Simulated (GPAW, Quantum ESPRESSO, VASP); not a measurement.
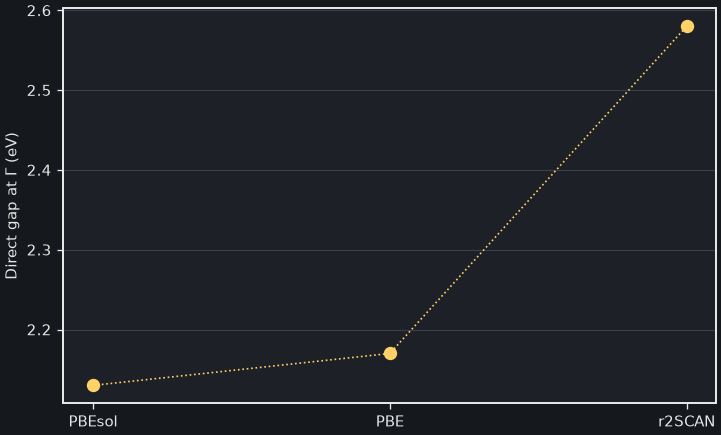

Direct gap at Γ, by several methods on one cell of cubic perovskite-type KNbO3, space group Pm-3m (No. 221), 5 atoms in the cell; cubic a = 4.029 Å. All runs are without spin-orbit coupling and carry no moments. The smallest gap is indirect or lies off these points.

**How do the methods rank at Γ?**

From low to high: PBEsol 2.13, PBE 2.17, r2SCAN 2.58 eV. Too close to rank are PBEsol against PBE (different programs, potentials, meshes and cutoffs).

| method | program | Γ (eV) |
| --- | --- | --- |
| PBEsol | Quantum ESPRESSO | 2.13 |
| PBE | VASP | 2.17 |
| r2SCAN | GPAW | 2.58 |

Settings. PBEsol: PseudoDojo 0.4.1 SR PBEsol standard, 6×6×6 k mesh, 803 eV cutoff, fixed occupations (Quantum ESPRESSO). PBE: PBE with TS-HI dispersion, VASP PAW PBE potentials, release 64 (Nb_sv, K_sv, O), 7×7×7 k mesh in the self-consistent step, 520 eV cutoff, Gaussian smearing of 0.05 eV (VASP). r2SCAN: GPAW PAW data sets (gpaw-data 1.2.1), 5×5×5 k mesh, 800 eV cutoff, Fermi-Dirac smearing of 0.05 eV (GPAW).

These are three of the 4 methods that were run on this cell. Runs that lie over 0.07 eV from the median of the programs for their method weren't drawn. The runs come from different programs and meshes, which adds differences of its own. LDA, GGA and most meta-GGA functionals understate gaps. KNbO3 is cubic only at high temperature; at room temperature it is distorted. r2SCAN: the PAW data sets were made with another functional. Over all k points computed the smallest gap is 1.46 eV in PBEsol, 1.53 eV in PBE and 1.89 eV in r2SCAN, and such a mesh can miss a smaller one.

Wall times with 5 atoms in the input: PBEsol single point in Quantum ESPRESSO, 48 s on one thread of Arm Neoverse V2. Time covers all that its run computed. The hosts were shared, so the times are rough. Quantum ESPRESSO was version 7.5.
